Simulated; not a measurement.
Single-point calculation of MnAl₁₅As₁₆ (charge −1) (part 2 of 2)

Continued. System: MnAl₁₅As₁₆ (defect cell, 32 atoms in the cell, total charge −1). Method: DFT, PBE, plane waves, PAW; cutoff 420 eV, 2×2×2 k-mesh, Gaussian smearing of 0.01 eV, collinear spins. The structure derives from a Materials Project entry. The run did not end well. The settings of this run were made unusual or wrong on purpose.

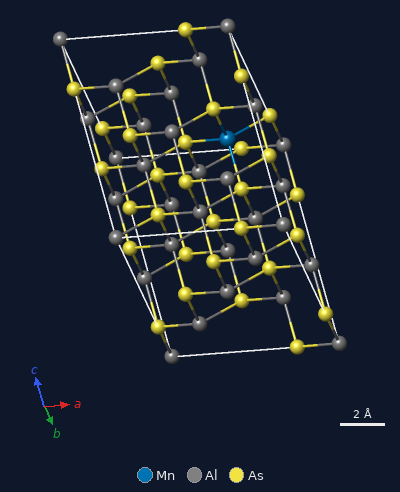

Figure 1. The structure as given in the input (ball-and-stick view of the cell of the calculation, seen at an oblique angle). An atom can appear more than once, as a periodic image.

```
Step cancelled. What follows is not a result of the run: it is the report of the last solve that finished, which converged after 39 SCF iterations.
Magnetization: 5.0000 μB (153.0000 up, 148.0000 down)
Absolute magnetization: 5.0758 μB (∫|ρ↑−ρ↓|, with the PAW one-centre terms)
Spin contamination: 0.0289 ħ² per cell (⟨S²⟩ above its minimum at these occupations)
Per-site moments (μB) at R_I (Å): [(3.9465239360504194, 1.0328072109244255), (0.0077448105507631135, 1.0121069860951073), (0.007748359583377538, 1.0122325409579416), (0.004181462980888632, 1.0208871149512397), (0.007752536677323325, 1.0121852985678694), (0.004187361169945754, 1.0209442494601035), (0.007748521083619242, 1.0122161592630465), (0.007752731409674435, 1.012184332960868), (0.007750737426858073, 1.0121257711707896), (0.00775146041055455, 1.0121860414139965), (0.007749053290136511, 1.0120934514030508), (0.004186089197933285, 1.0208979837683971), (0.007750502129812654, 1.0121809510756503), (0.007749019842727502, 1.0121005072848455), (0.007751189303694807, 1.012160721504338), (0.007748864996695425, 1.0122318225693605), (0.006089942134951388, 1.0121257711707896), (0.0051658176269532554, 1.0208979837683971), (0.0051682569348340856, 1.0209601930013652), (0.005165203177311137, 1.0209115738800647), (0.005170469485061006, 1.0209836264857413), (0.0051698069292283304, 1.0209618271197907), (0.0051661442101315885, 1.0209442494601035), (0.00516881424244975, 1.0209683347797471), (0.00516231607862408, 1.0208871149512397), (0.005165342097908574, 1.0209468089890747), (0.005170873279049227, 1.0209775158734147), (0.005169304442186497, 1.0209886340250223), (0.00516661140973166, 1.0209665469259463), (0.006066137683497067, 1.0121005072848455), (0.006078775370237935, 1.0120934514030508), (0.006094864523452345, 1.0121069860951073)]
Free energy (F): -89666.968445 eV
Harris-Foulkes:  -89666.968445 eV  (|F-HF|=1.44e-8)
Internal energy: -89666.968445 eV  (E = F + TS)
E sigma→0 (E₀):  -89666.968445 eV
Fermi energy:    7.117775 eV
--- Per-component energies (eV) ---
  E_band       = -4688.166476
  E_kinetic    = 2301.442947
  E_local      = -37480.449337  (includes V_loc(G=0)·N_el)
  E_nonlocal   = -10320.454803
  E_hartree    = 19660.988677
  E_xc         = -1979.512818
  E_vxc        = -1851.255647  (∫ρ·V_xc dr)
  E_paw        = -37685.587124  (= ΣΔE_a)
  E_vpaw       = 3340.567065  (= ΣTr[D̂ρ^β])
  E_aug_tail   = 0.000099  (compensation charges beyond the density's cutoff)
  E_ewald      = -24163.396087
  E_smearing   = -0.000000  (= −TS)
  E_closure    = 0.000000  (closes the sum)
  E_deformation_potential = -12.609328  (in the stress; not in F)
  Σ components = -89666.968445   (vs F -89666.968445, Δ=0.00e0)
--- Forces (eV/Å), atoms counted from 1 ---
  atom   1  Mn     0.00117091    -0.00019120     0.00147934
  atom   2  Al     0.00149580     0.00131483    -0.00159524
  atom   3  Al    -0.00191867    -0.00309260    -0.00248283
  atom   4  Al     0.00143023    -0.00001139     0.00072399
  atom   5  Al     0.00076385    -0.00182259     0.00185409
  atom   6  Al     0.00059244    -0.00003483     0.00039363
  atom   7  Al     0.00210501    -0.00244052     0.00192845
  atom   8  Al     0.00040494     0.00184006    -0.00229772
  atom   9  Al    -0.00043822    -0.00162255    -0.00213918
  atom  10  Al     0.00078985    -0.00320555     0.00131394
  atom  11  Al    -0.00099559    -0.00050573    -0.00209426
  atom  12  Al     0.00077288     0.00078618     0.00102463
  atom  13  Al     0.00052953     0.00183703    -0.00315043
  atom  14  Al    -0.00103387     0.00196979     0.00141236
  atom  15  Al    -0.00184865     0.00211903     0.00074545
  atom  16  Al    -0.00210635     0.00229666     0.00248500
  atom  17  As     0.00296292    -0.00430000    -0.00438623
  atom  18  As    -0.00015266    -0.00067628     0.00048946
  atom  19  As     0.00094018     0.00066645     0.00084940
  atom  20  As     0.00014306     0.00094426     0.00129135
  atom  21  As     0.00049399    -0.00149004    -0.00133638
  atom  22  As    -0.00063918    -0.00074637     0.00101258
  atom  23  As     0.00055647     0.00101516    -0.00012959
  atom  24  As     0.00113037    -0.00103187    -0.00048725
  atom  25  As     0.00010303    -0.00070007    -0.00034678
  atom  26  As    -0.00163604     0.00085631    -0.00066765
  atom  27  As     0.00032958     0.00112838     0.00141210
  atom  28  As    -0.00017045     0.00066333    -0.00112245
  atom  29  As    -0.00108039    -0.00132727     0.00133086
  atom  30  As     0.00345522     0.00532521     0.00491910
  atom  31  As    -0.00513745    -0.00508974     0.00344648
  atom  32  As    -0.00301278     0.00552595    -0.00587591
  max |Σ_I F_I| component: 3.22e-7 eV/Å
--- Band table (eV; the first three rows and the last of 8) ---
  k-point 0 ↑: bands = ["-74.4554", "-43.2070", "-43.2068", "-43.2066", "-28.3218", "-28.3216", "-28.3216", "-28.3214", "-28.3212", "-28.3212", "-28.3212", "-28.3212", "-28.3211", "-28.3211", "-28.3211", "-28.3210", "-28.3209", "-28.3209", "-28.3208", "-28.3207", "-28.3207", "-28.3207", "-28.3205", "-28.3205", "-28.3203", "-28.3203", "-28.3202", "-28.3201", "-28.3200", "-28.3200", "-28.3200", "-28.3197", "-28.3196", "-28.3195", "-28.3194", "-28.3194", "-28.3194", "-28.3193", "-28.3193", "-28.3192",
      "-28.3124", "-28.3123", "-28.3123", "-28.3122", "-28.3122", "-28.3121", "-28.3121", "-28.3120", "-28.3119", "-28.3119", "-28.3119", "-28.3117", "-28.3117", "-28.3115", "-28.3115", "-28.3115", "-28.3113", "-28.3113", "-28.3113", "-28.3112", "-28.3111", "-28.3111", "-28.3111", "-28.3110", "-28.0635", "-28.0635", "-28.0634", "-28.0634", "-28.0633", "-28.0632", "-28.0631", "-28.0631", "-28.0243", "-28.0242", "-28.0241", "-28.0240", "-28.0239", "-28.0237", "-28.0236", "-28.0236",
      "-28.0185", "-28.0179", "-28.0177", "-28.0176", "-5.0584", "-5.0583", "-5.0582", "-4.8979", "-4.0685", "-4.0685", "-4.0683", "-4.0683", "-4.0681", "-4.0616", "-4.0614", "-4.0613", "-3.8963", "-3.8962", "-3.8958", "-3.8321", "1.1114", "1.1114", "1.1170", "1.1174", "1.1175", "1.1201", "1.1201", "1.1202", "1.1787", "1.1788", "1.1789", "1.9897", "2.6799", "2.6800", "2.6800", "3.0024", "3.2455", "3.2456", "3.3559", "3.3559",
      "3.3561", "3.4241", "3.4242", "3.4242", "3.5691", "3.5692", "3.5694", "3.8077", "4.0396", "4.0400", "4.0401", "4.1977", "4.1979", "4.4987", "4.5016", "4.5017", "4.5018", "4.5317", "4.5319", "4.5320", "4.7808", "4.7811", "5.0207", "5.0208", "5.0209", "5.5981", "5.5982", "5.5982", "5.6693", "5.6696", "6.4042", "6.4044", "6.4051", "8.5294", "8.5294", "8.5295", "8.5832", "8.5833", "8.5834", "8.6283",
      "8.6352", "8.6354", "8.6355", "8.7876", "8.7879", "8.9513", "8.9515", "8.9517", "9.2284", "10.8994", "10.8995", "10.8995", "10.9361", "10.9363", "11.0774", "11.0776", "11.0779", "11.1568", "11.1572", "11.1574", "11.2069", "11.2069", "11.2070", "11.2499", "11.2502"]
  k-point 1 ↑: bands = ["-74.4554", "-43.2070", "-43.2068", "-43.2066", "-28.3219", "-28.3217", "-28.3216", "-28.3213", "-28.3213", "-28.3213", "-28.3212", "-28.3212", "-28.3210", "-28.3210", "-28.3210", "-28.3209", "-28.3209", "-28.3208", "-28.3208", "-28.3208", "-28.3207", "-28.3207", "-28.3206", "-28.3206", "-28.3204", "-28.3203", "-28.3202", "-28.3202", "-28.3201", "-28.3199", "-28.3198", "-28.3198", "-28.3197", "-28.3195", "-28.3194", "-28.3194", "-28.3193", "-28.3193", "-28.3192", "-28.3191",
      "-28.3124", "-28.3123", "-28.3123", "-28.3122", "-28.3122", "-28.3121", "-28.3121", "-28.3120", "-28.3119", "-28.3119", "-28.3118", "-28.3118", "-28.3117", "-28.3116", "-28.3115", "-28.3115", "-28.3114", "-28.3113", "-28.3113", "-28.3112", "-28.3111", "-28.3111", "-28.3110", "-28.3110", "-28.0635", "-28.0635", "-28.0634", "-28.0634", "-28.0633", "-28.0632", "-28.0631", "-28.0631", "-28.0243", "-28.0242", "-28.0241", "-28.0240", "-28.0239", "-28.0237", "-28.0236", "-28.0236",
      "-28.0185", "-28.0179", "-28.0177", "-28.0176", "-5.3771", "-4.7440", "-4.6993", "-4.6993", "-4.6138", "-4.2888", "-4.2786", "-4.2785", "-4.2286", "-4.0482", "-3.9323", "-3.8903", "-3.8902", "-3.7722", "-3.6778", "-3.6776", "0.8934", "0.9183", "1.0349", "1.0351", "1.0524", "1.0756", "1.1510", "1.1980", "1.1982", "1.3557", "1.8304", "2.3152", "2.3153", "2.3328", "2.7573", "2.7949", "2.9024", "2.9025", "2.9448", "3.4028",
      "3.5315", "3.6151", "3.6154", "3.7731", "3.7823", "3.7824", "3.8963", "4.0570", "4.1780", "4.1781", "4.2451", "4.2537", "4.2540", "4.2560", "4.3066", "4.3502", "4.3503", "4.3989", "4.6897", "4.7000", "4.7004", "4.7236", "5.0567", "5.1303", "5.1657", "5.1657", "5.2430", "5.4615", "5.4697", "5.4701", "6.0177", "6.2727", "6.2737", "7.9539", "8.6687", "8.6689", "8.8172", "8.9894", "8.9895", "9.0879",
      "9.2187", "9.3918", "9.4598", "9.5183", "9.5889", "9.6647", "9.7108", "9.7114", "9.7902", "9.8111", "9.8762", "9.8768", "10.0062", "10.1990", "10.2433", "10.2435", "10.6486", "10.7080", "10.7081", "10.7580", "10.9800", "11.1124", "11.1127", "11.1436", "11.2051"]
  k-point 2 ↑: bands = ["-74.4554", "-43.2070", "-43.2068", "-43.2066", "-28.3219", "-28.3216", "-28.3216", "-28.3213", "-28.3213", "-28.3213", "-28.3212", "-28.3211", "-28.3211", "-28.3211", "-28.3210", "-28.3209", "-28.3209", "-28.3209", "-28.3208", "-28.3208", "-28.3207", "-28.3207", "-28.3206", "-28.3205", "-28.3204", "-28.3203", "-28.3202", "-28.3201", "-28.3201", "-28.3199", "-28.3198", "-28.3198", "-28.3197", "-28.3195", "-28.3194", "-28.3194", "-28.3193", "-28.3193", "-28.3193", "-28.3191",
      "-28.3125", "-28.3123", "-28.3123", "-28.3122", "-28.3122", "-28.3121", "-28.3121", "-28.3120", "-28.3119", "-28.3119", "-28.3118", "-28.3118", "-28.3117", "-28.3115", "-28.3115", "-28.3115", "-28.3114", "-28.3113", "-28.3113", "-28.3112", "-28.3111", "-28.3111", "-28.3110", "-28.3110", "-28.0635", "-28.0635", "-28.0634", "-28.0634", "-28.0633", "-28.0632", "-28.0631", "-28.0631", "-28.0243", "-28.0242", "-28.0241", "-28.0240", "-28.0239", "-28.0237", "-28.0236", "-28.0236",
      "-28.0185", "-28.0179", "-28.0177", "-28.0176", "-5.3771", "-4.7438", "-4.6993", "-4.6993", "-4.6140", "-4.2888", "-4.2787", "-4.2784", "-4.2286", "-4.0482", "-3.9322", "-3.8903", "-3.8902", "-3.7723", "-3.6778", "-3.6775", "0.8935", "0.9185", "1.0349", "1.0351", "1.0524", "1.0754", "1.1512", "1.1980", "1.1981", "1.3554", "1.8306", "2.3151", "2.3153", "2.3329", "2.7573", "2.7950", "2.9024", "2.9025", "2.9448", "3.4028",
      "3.5313", "3.6154", "3.6154", "3.7733", "3.7822", "3.7824", "3.8963", "4.0572", "4.1782", "4.1783", "4.2453", "4.2538", "4.2539", "4.2558", "4.3063", "4.3500", "4.3501", "4.3990", "4.6892", "4.7002", "4.7004", "4.7236", "5.0567", "5.1303", "5.1656", "5.1658", "5.2430", "5.4616", "5.4700", "5.4700", "6.0184", "6.2727", "6.2729", "7.9540", "8.6686", "8.6689", "8.8173", "8.9893", "8.9894", "9.0881",
      "9.2188", "9.3921", "9.4598", "9.5180", "9.5888", "9.6649", "9.7109", "9.7112", "9.7899", "9.8112", "9.8764", "9.8767", "10.0063", "10.1990", "10.2432", "10.2434", "10.6481", "10.7081", "10.7082", "10.7578", "10.9807", "11.1123", "11.1124", "11.1436", "11.2051"]
  k-point 3 ↓: bands = ["-70.0860", "-38.9203", "-38.9202", "-38.9202", "-28.3208", "-28.3206", "-28.3205", "-28.3203", "-28.3202", "-28.3202", "-28.3202", "-28.3201", "-28.3201", "-28.3201", "-28.3200", "-28.3199", "-28.3199", "-28.3199", "-28.3198", "-28.3197", "-28.3197", "-28.3197", "-28.3196", "-28.3196", "-28.3194", "-28.3192", "-28.3192", "-28.3191", "-28.3187", "-28.3183", "-28.3182", "-28.3182", "-28.3181", "-28.3180", "-28.3179", "-28.3178", "-28.3178", "-28.3177", "-28.3176", "-28.3176",
      "-28.3111", "-28.3109", "-28.3109", "-28.3109", "-28.3108", "-28.3108", "-28.3107", "-28.3107", "-28.3106", "-28.3106", "-28.3105", "-28.3104", "-28.3104", "-28.3103", "-28.3103", "-28.3102", "-28.3101", "-28.3101", "-28.3100", "-28.3100", "-28.3099", "-28.3099", "-28.3098", "-28.3097", "-28.0599", "-28.0599", "-28.0598", "-28.0598", "-28.0597", "-28.0596", "-28.0595", "-28.0595", "-28.0227", "-28.0227", "-28.0225", "-28.0224", "-28.0224", "-28.0221", "-28.0221", "-28.0220",
      "-28.0196", "-28.0188", "-28.0186", "-28.0185", "-5.3603", "-4.7356", "-4.6849", "-4.6848", "-4.5927", "-4.2770", "-4.2645", "-4.2644", "-4.2098", "-4.0052", "-3.9247", "-3.8774", "-3.8773", "-3.7328", "-3.6520", "-3.6518", "0.9185", "0.9356", "1.0613", "1.0614", "1.0752", "1.0948", "1.1684", "1.2222", "1.2223", "1.3941", "1.9332", "2.3566", "2.3904", "2.3906", "2.8549", "2.8561", "2.9392", "2.9393", "3.2018", "3.4948",
      "3.6429", "3.6993", "3.6994", "4.1822", "4.1823", "4.1907", "4.2208", "4.2210", "4.2232", "4.2637", "4.2892", "4.2893", "4.2936", "4.3842", "4.4907", "4.4908", "4.6744", "4.8569", "5.1147", "5.1697", "5.1698", "5.1751", "5.2305", "5.2606", "5.3385", "5.3389", "5.6066", "5.6067", "7.8305", "7.9703", "8.0718", "8.1552", "8.1556", "8.2925", "8.8152", "8.8155", "8.9036", "9.0594", "9.0595", "9.1745",
      "9.3338", "9.4958", "9.5468", "9.5694", "9.6128", "9.7185", "9.7537", "9.7540", "9.9050", "9.9110", "10.0367", "10.0369", "10.0579", "10.2415", "10.2972", "10.2974", "10.7547", "10.7548", "10.7634", "10.8348", "11.1412", "11.1414", "11.1626", "11.2234", "11.2483"]
End of that report.
Error: SIGTERM received: cancelled by the caller after 0 completed passes of a stability check
```

Run time: the run behind this (32 atoms in its input) was stopped at its time limit after 2.4 min of wall time on 4 threads of Intel Xeon 6975P-C (Granite Rapids), with a peak memory of 4.3 GiB. Command: `dft run input.yaml --threads 4 --pin off --max-ram 10240MiB --backend cpu --events-out ev --progress --plain --runs-dir out`. The host was shared with other jobs. The program was a development build.
